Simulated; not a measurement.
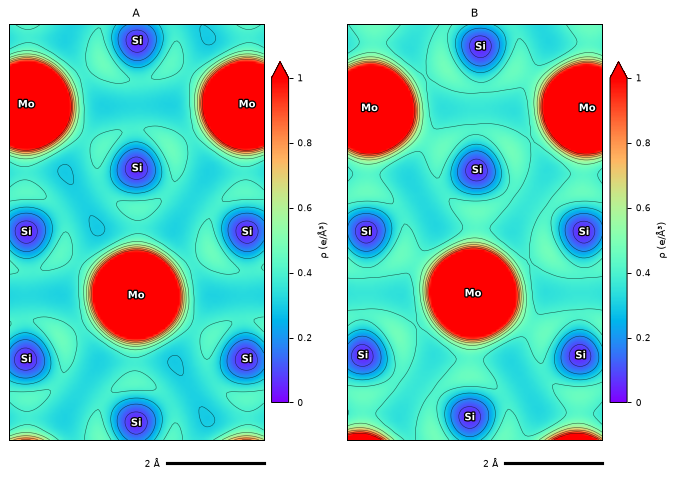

Si2Mo. The valence pseudo-density of two cells that differ in size and shape, on the (001) plane of each (indices in the axes of the calculation cell), at one length scale and on one colour scale; one has 12.6 and the other 13.7 Å³ an atom.

Computed with an electronic-structure code, DFT, PBE, PAW with the program's default frozen-core files, scalar-relativistic.

The density is the valence pseudo-density of a PAW calculation; it isn't the true density close to the nuclei.

Which panel shows the smaller cell, and what does the compression change?

Answer. Panel B is the smaller cell, by 8 % in volume. From the larger cell to the smaller, the shortest Si–Mo contact goes from 2.63 to 2.56 Å, and the density at its midpoint from 0.39 to 0.44 e/Å³; the pressure goes from −1.9 to 17 GPa.

Run times: of two timed runs behind this (inputs of 3 atoms), the shorter took 19 s of wall time and the longer 20 s, on one thread of Intel Xeon Platinum 8488C (Sapphire Rapids). The hosts were shared with other jobs. The program was a development build.
